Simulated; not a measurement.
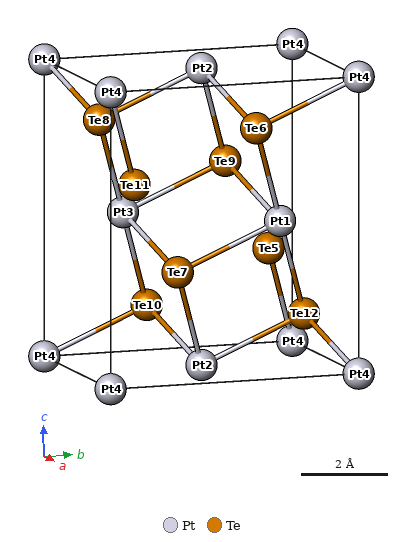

Fig. 1: The input geometry (ball-and-stick view of the cell of the calculation, seen slightly off an axis; atoms are numbered from 1 in the order of the input). An atom can appear more than once, as a periodic image. Near neighbours in the periodic cell (some may lie outside the picture): Pt has 6 Te at 2.70 Å; Te has 3 Pt at 2.70 Å.

# Geometry relaxation, with input and output: PtTe₂ (part 1 of 2)

- system: PtTe₂ (P-3m1, 12 atoms in the cell)
- method: DFT PBEsol, scalar-relativistic, plane waves, PAW, no spin polarisation

The structure derives from a Materials Project entry. It belongs to a series of runs on one base structure; here: 8 of 8 Se sites taken by Te, cell and atoms relaxed. Figures and captions count atoms from 1; the log counts them from 0 in places.

## The program's output
```
Engine: dft, x86_64-unknown-linux-gnu
Pseudopotentials: kind: paw
Pseudopotential: Pt, paw, valence charge 18, recommended cutoff 420 eV (normal), Pt.paw
Pseudopotential: Te, paw, valence charge 16, recommended cutoff 420 eV (normal), Te.paw
Functional definition: PBEsol
  exchange = pbesol_x
  correlation = pbesol_c
Crystal: 12 atoms, lattice volume = 291.287 Å³
Basis set: ecut = 420 eV, 5627 PW (Γ), exchange–correlation on 90×90×96 points (8 copies of the dense FFT grid, shifted against one another)
Bands: 120, of which v1, the nominal top of the filled ones, is band 100 counted from 1 (99 counted from 0)
Symmetry: 16 space group operations
Space group: P-3m1 (ITA 164), of the structure as read, at distance tolerance 6.6e-5 Å
k-points: 68 of 216
Non-local potential: Pt, projectors of the file, l = 0: 3, l = 1: 2, l = 2: 2, l = 3: 1
Non-local potential: Te, projectors of the file, l = 0: 2, l = 1: 2, l = 2: 2, l = 3: 2
PAW form: soft (Blöchl's): semilocal exchange-correlation on the pseudo side does not see the compensation charge
PAW frozen core: Pt, regenerated for the run's functional, and the local potential with it (the file was generated under x = pbe(κ = 0.804, μ = 0.2195149727645171), c = pbe(β = 0.06672455060314922))
PAW frozen core: Te, regenerated for the run's functional, and the local potential with it (the file was generated under x = pbe(κ = 0.804, μ = 0.2195149727645171), c = pbe(β = 0.06672455060314922))
PAW one-centre angular grid: Pt, 590 points (default); XC on 64 Gauss nodes
PAW one-centre angular grid: Te, 590 points (default); XC on 64 Gauss nodes
Initial density: superposition of atomic densities (neutral atoms: chi_scale 0, normalization atom), corrected by the library's trained network
Initial wavefunctions: pseudopotential atomic-orbital guess
Functional: x = pbesol(κ = 0.804, μ = 0.12345679012345678), c = pbesol(β = 0.046)
SCF iter   1: F=—  HF=-104752.317503 eV  |F-HF|=—  |Δ(HF+E_count)|=         —  Δρ=4.78e-3  dr2=7.40e-2  ethr=1.77e-3  ⟨swp⟩=6.0  Hψ=30158  notcnv=0  defer=180
preconditioner: auto → LDOS  [metal: Δε(μ)=0.022 eV  Ē_g=8.926 eV  σ=0.100 eV  W_gap=0.12  n_scr=74 (ndim 8)  ℏωp=20.4 eV  f_vac=0.012  D(μ)=5.55/eV (n_scr^D=28)  β→1.0]
SCF iter   2: F=—  HF=-104752.313239 eV  |F-HF|=—  |Δ(HF+E_count)|=   4.26e-3  Δρ=3.16e-3  dr2=3.78e-2  ethr=3.70e-5  ⟨swp⟩=2.0  Hψ=16467  notcnv=0  defer=671
preconditioner: auto → Kerker (q_TF=auto, 2.563 Å⁻¹)  [metal: Δε(μ)=0.015 eV  Ē_g=8.936 eV  σ=0.100 eV  W_gap=0.09  n_scr=74 (ndim 8)  ℏωp=20.4 eV  f_vac=0.009  D(μ)=5.69/eV (n_scr^D=28)  β→0.5]
SCF iter   3: F=—  HF=-104752.299384 eV  |F-HF|=—  |Δ(HF+E_count)|=   1.39e-2  Δρ=6.36e-4  dr2=9.47e-4  ethr=1.89e-5  ⟨swp⟩=2.0  Hψ=13080  notcnv=0  defer=671
SCF iter   4: F=—  HF=-104752.299479 eV  |F-HF|=—  |Δ(HF+E_count)|=   9.52e-5  Δρ=1.80e-4  dr2=1.12e-4  ethr=4.74e-7  ⟨swp⟩=3.0  Hψ=15101  notcnv=0  defer=671
SCF iter   5: F=—  HF=-104752.299487 eV  |F-HF|=—  |Δ(HF+E_count)|=   7.22e-6  Δρ=5.82e-5  dr2=1.99e-5  ethr=5.61e-8  ⟨swp⟩=2.0  Hψ=9827  notcnv=0  defer=671
SCF iter   6: F=—  HF=-104752.299489 eV  |F-HF|=—  |Δ(HF+E_count)|=   2.18e-6  Δρ=1.71e-5  dr2=1.45e-6  ethr=9.94e-9  ⟨swp⟩=2.0  Hψ=10362  notcnv=0  defer=671
SCF iter   7: F=—  HF=-104752.299489 eV  |F-HF|=—  |Δ(HF+E_count)|=   3.92e-8  Δρ=5.99e-6  dr2=1.55e-7  ethr=7.25e-10  ⟨swp⟩=3.0  Hψ=14324  notcnv=0  defer=671
SCF iter   8: F=-104752.299489 eV  HF=-104752.299489 eV  |F-HF|=2.62e-9  |Δ(HF+E_count)|=   7.92e-9  Δρ=2.00e-6  dr2=1.97e-8  ethr=5.00e-11  ⟨swp⟩=11.3  Hψ=37651  notcnv=0
SCF 1 converged in 8 iterations: F = -104752.299489 eV  dr2 = 1.97e-8
  greatest PAW one-centre occupation: 1.000 electrons in one spin orbital (limit 2), on the Pt atom at site 3 (counted from 0), in its partial waves of l = 0
relax step   1: F+E_penalty+E_count = -104752.29948876 eV  Δ(F+E_penalty+E_count) = +0.000e0 eV  max|allowed force component| = 3.225e-3 eV/Å  Δτ_max = 0.0000 Å  P = -0.005 GPa  Ω = 291.287 Å³  (8 SCF iters, dr2 threshold 1.00e-7 eV, accepted)
Initial density: handed on by an earlier stage of this run
Initial wavefunctions: pseudopotential atomic-orbital guess (no wavefunctions were taken with the density)
iter 1 solved again at ethr=7.38e-8 eV; its pass at ethr=3.10e-3 eV (dr2=1.48e-4 eV) is discarded
SCF iter   1: F=—  HF=-104752.299493 eV  |F-HF|=—  |Δ(HF+E_count)|=         —  Δρ=2.08e-6  dr2=2.09e-8  ethr=7.38e-8  ⟨swp⟩=4.0  Hψ=53710  notcnv=0
eigensolver tolerance schedule: the retry pair's looser diagonalisation over-reported the residual by 7071.60 of it (diagonalisation noise at 0.20 of the residual, at the tolerance the schedule requests for it); recorded, not acted on — ethr = c·dr2/N_el stays at c = 1.0e-1
preconditioner: auto → Kerker (q_TF=auto, 2.563 Å⁻¹)  [metal: Δε(μ)=0.015 eV  Ē_g=8.934 eV  σ=0.100 eV  W_gap=0.08  n_scr=74 (ndim 8)  ℏωp=20.4 eV  f_vac=0.009  D(μ)=5.70/eV (n_scr^D=28)]
SCF iter   2: F=—  HF=-104752.299489 eV  |F-HF|=—  |Δ(HF+E_count)|=   4.16e-6  Δρ=1.40e-6  dr2=1.10e-8  ethr=1.04e-11  ⟨swp⟩=3.1  Hψ=20521  notcnv=0
SCF iter   3: F=—  HF=-104752.299489 eV  |F-HF|=—  |Δ(HF+E_count)|=  2.04e-10  Δρ=6.01e-7  dr2=2.06e-9  ethr=5.50e-12  ⟨swp⟩=1.0  Hψ=8161  notcnv=0
iter 4 did not close the SCF: its close was put off for the readings that it lacked (scf_convergence_deferred on its scf_iter line)
SCF iter   4: F=-104752.299489 eV  HF=-104752.299489 eV  |F-HF|=1.46e-11  |Δ(HF+E_count)|=  1.89e-10  Δρ=1.58e-7  dr2=9.57e-11  ethr=1.03e-12  ⟨swp⟩=2.0  Hψ=11141  notcnv=0
iter 5 did not close the SCF: its close was put off for the readings that it lacked (scf_convergence_deferred on its scf_iter line)
SCF iter   5: F=-104752.299489 eV  HF=-104752.299489 eV  |F-HF|=0.00e0  |Δ(HF+E_count)|=    0.00e0  Δρ=5.16e-8  dr2=2.01e-11  ethr=1.00e-12  ⟨swp⟩=1.0  Hψ=8160  notcnv=0
iter 6 did not close the SCF: its close was put off for the readings that it lacked (scf_convergence_deferred on its scf_iter line)
SCF iter   6: F=-104752.299489 eV  HF=-104752.299489 eV  |F-HF|=2.91e-11  |Δ(HF+E_count)|=    0.00e0  Δρ=2.15e-8  dr2=2.24e-12  ethr=1.00e-12  ⟨swp⟩=1.0  Hψ=8160  notcnv=0
iter 7 did not close the SCF: its close was put off for the readings that it lacked (scf_convergence_deferred on its scf_iter line)
SCF iter   7: F=-104752.299489 eV  HF=-104752.299489 eV  |F-HF|=4.37e-11  |Δ(HF+E_count)|=  2.91e-11  Δρ=8.20e-9  dr2=2.39e-13  ethr=1.00e-12  ⟨swp⟩=1.0  Hψ=8160  notcnv=0
SCF iter   8: F=-104752.299489 eV  HF=-104752.299489 eV  |F-HF|=5.82e-11  |Δ(HF+E_count)|=  2.91e-11  Δρ=2.60e-9  dr2=1.85e-14  ethr=1.00e-12  ⟨swp⟩=2.3  Hψ=18775  notcnv=0
SCF 2 converged in 8 iterations: F = -104752.299489 eV  dr2 = 1.85e-14
relax step   2: F+E_penalty+E_count = -104752.29948876 eV  Δ(F+E_penalty+E_count) = -2.416e-9 eV  max|allowed force component| = 3.225e-3 eV/Å  Δτ_max = 0.0000 Å  P = -0.005 GPa  Ω = 291.287 Å³  stress off target by 5.32e-2 GPa  SCF on the basis re-selected at this cell (its energy is not comparable with the rows above)  (8 SCF iters)
```

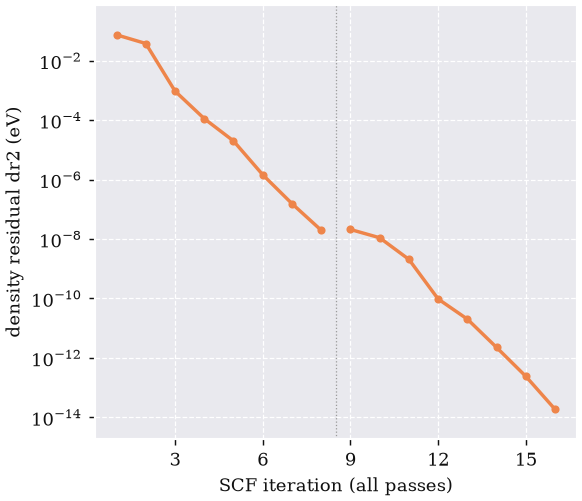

Fig. 2: Convergence of the self-consistent field: density residual dr2 against the SCF iteration. The dotted lines part the SCF passes of the relaxation: geometry steps, rejected trials and re-solves on a re-selected basis. The passes take 8 and 8 iterations.

```
basis re-selected at this cell: Δ(F+E_penalty+E_count) = -2.416e-9 eV, ΔP = -0.000 GPa vs the last step (what re-selecting the basis moved, of the pressure what is left beyond the Pulay correction that the steps carried, after the strain that the cell walked since its last selection, with what the two solves' SCF thresholds leave and, on support functions, any second-order correction that the steps lacked; it is no measure of the basis error at this ecutwfc). This SCF's stress stands 5.32e-2 GPa from its target on what of the cell is left free (relax.cell.stress_tol is 1.50e-1 GPa) and its largest allowed force component is 3.22e-3 eV/Å (relax.f_tol is 1.50e-2 eV/Å): within both
SCF converged after 8 iterations
Free energy (F): -104752.299489 eV
Harris-Foulkes:  -104752.299489 eV  (|F-HF|=5.82e-11)
Internal energy: -104752.270989 eV  (E = F + TS)
E sigma→0 (E₀):  -104752.285239 eV
Entropy (-TS):   -0.028500 eV (-2.375 meV/atom)
Fermi energy:    13.755680 eV
--- Per-component energies (eV) ---
  E_band       = -2791.073330
  E_kinetic    = 4009.325134
  E_local      = -17681.155620  (includes V_loc(G=0)·N_el)
  E_nonlocal   = -1653.180162
  E_hartree    = 9398.507965
  E_xc         = -2034.924387
  E_vxc        = -2051.898438  (∫ρ·V_xc dr)
  E_paw        = -73945.907401  (= ΣΔE_a)
  E_vpaw       = -4211.179464  (= ΣTr[D̂ρ^β])
  E_aug_tail   = -0.000704  (compensation charges beyond the density's cutoff)
  E_ewald      = -22849.082260
  E_core_change = 4.146446  (= ΣΔE_core)
  E_smearing   = -0.028500  (= −TS)
  E_closure    = -0.000000  (closes the sum)
  Σ components = -104752.299489   (vs F -104752.299489, Δ=0.00e0)
--- Forces (eV/Å), atoms counted from 1 ---
  atom   1  Pt     0.00000000     0.00000000    -0.00000000
  atom   2  Pt    -0.00000000     0.00000000     0.00000000
  atom   3  Pt     0.00000000    -0.00000000    -0.00000000
  atom   4  Pt    -0.00000000     0.00000000     0.00000000
  atom   5  Te     0.00322476    -0.00186182    -0.00121553
  atom   6  Te     0.00322476    -0.00186182    -0.00121553
  atom   7  Te     0.00322476    -0.00186182    -0.00121553
  atom   8  Te     0.00322476    -0.00186182    -0.00121553
  atom   9  Te    -0.00322476     0.00186182     0.00121553
  atom  10  Te    -0.00322476     0.00186182     0.00121553
  atom  11  Te    -0.00322476     0.00186182     0.00121553
  atom  12  Te    -0.00322476     0.00186182     0.00121553
  max |Σ_I F_I| component: 8.67e-19 eV/Å
--- Stress (GPa, compression-positive) ---
       -0.030759       0.026137       0.019594
        0.026137      -0.000578      -0.011313
        0.019594      -0.011313       0.016051
  P = ⅓ Tr σ = -0.0051 GPa (-0.051 kbar)
--- Band table (eV; the first three rows and the last of 68) ---
  k-point 0: bands = ["-85.3901", "-85.3901", "-85.3901", "-85.3901", "-39.6181", "-39.6171", "-39.6171", "-39.6164", "-39.6164", "-39.6155", "-39.6150", "-39.6146", "-39.5207", "-39.5205", "-39.5205", "-39.5204", "-23.7318", "-23.7316", "-23.7305", "-23.7277", "-23.7267", "-23.7267", "-23.7246", "-23.7246", "-23.7211", "-23.7211", "-23.7204", "-23.7181", "-23.7160", "-23.7137", "-23.7137", "-23.7124", "-23.7112", "-23.7112", "-23.7105", "-23.7105", "-23.7104", "-23.7104", "-23.7104", "-23.7104", "-23.7095", "-23.7094", "-23.7085", "-23.7085", "-23.7080", "-23.7071", "-23.7071", "-23.7070", "-23.7064", "-23.7064", "-23.7049", "-23.7049", "-23.7046", "-23.7037", "-23.7033", "-23.7016", "-0.3460", "1.5732", "1.8230", "1.8230", "1.9263", "1.9263", "1.9760", "3.1923", "6.9907", "7.0696", "7.2756", "7.2756", "7.5176", "7.5176", "8.0284", "8.0298", "8.6994", "8.7966", "8.7966", "8.9783", "9.1160", "9.1160", "9.7012", "9.7012", "10.0149", "10.0162", "10.0252", "10.2494", "10.3174", "10.3568", "10.3568", "10.3663", "10.4018", "10.8505", "10.8505", "10.8875", "10.9849", "10.9849", "11.1078", "11.4859", "11.4859", "13.2671", "13.2683", "13.8844", "14.6699", "14.6704", "15.3508", "15.6974", "15.6974", "15.9978", "15.9978", "16.3024", "16.3919", "17.6325", "17.9262", "18.8310", "18.8310", "19.1402", "19.3035", "19.3930", "19.3930", "19.5624", "19.6986", "19.6995"]
```

Cost: the PBEsol cell relaxation behind this (12 atoms in its input) took 85 s of wall time on 2 threads of Intel Xeon 6975P-C (Granite Rapids), with a peak memory of 1.8 GiB. Command: `dft run input.yaml --threads 2 --pin off --max-ram 5120MiB --backend cpu --events-out ev --progress --plain --runs-dir out`. The host was shared, and the program was a development build.
